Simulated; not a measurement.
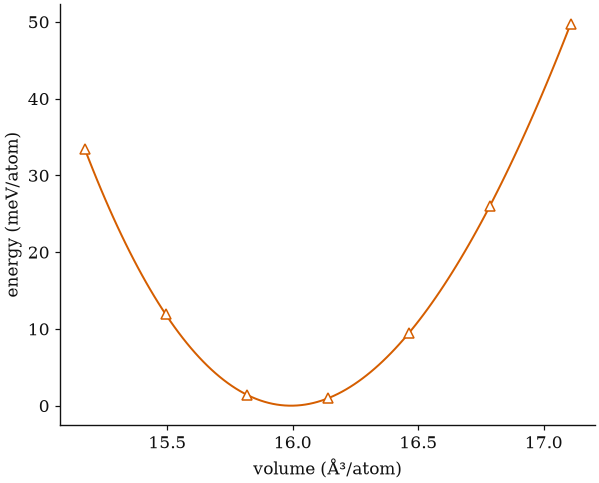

The figure shows the energy against volume for NbRu, space group Pm-3m (No. 221).

Starting cell:
```xyz
2
Lattice="3.1840 0.0000 0.0000 0.0000 3.1840 0.0000 0.0000 0.0000 3.1840" Properties=species:S:1:pos:R:3 pbc="T T T"
Ru    1.5920    1.5920    1.5920
Nb    0.0000    0.0000    0.0000
```

Computed with an electronic-structure code: plane-wave DFT, no spin polarisation; energies at scaled volumes of the given cell, shape and fractions fixed, counted from the fit's minimum, third-order Birch-Murnaghan fit. Level: PBE.

| setting | value |
| --- | --- |
| k mesh | 8×8×8 |
| occupations | Fermi–Dirac |
| smearing width | 0.05 eV |
| potentials | built-in PAW |
| wave cutoff | 420 eV |
| density cutoff | 1680 eV |

From this curve and the settings, what does the calculation give for the pressure at the same points?

The pressure falls from 13.66 GPa at volume 15.17 Å³/atom to −13.48 GPa at 17.11 Å³/atom, and changes sign near 16.00 Å³/atom.

| volume (Å³/atom) | pressure (GPa) |
| --- | --- |
| 15.17 | 13.66 |
| 15.49 | 7.85 |
| 15.82 | 2.63 |
| 16.14 | −2.07 |
| 16.46 | −6.29 |
| 16.79 | −10.08 |
| 17.11 | −13.48 |

Time and hardware: a run of the PBE equation of state behind this (2 atoms in its input) took 7.3 s on one thread of Intel Xeon at 2.3 GHz. The host was shared, and the program was a development build.
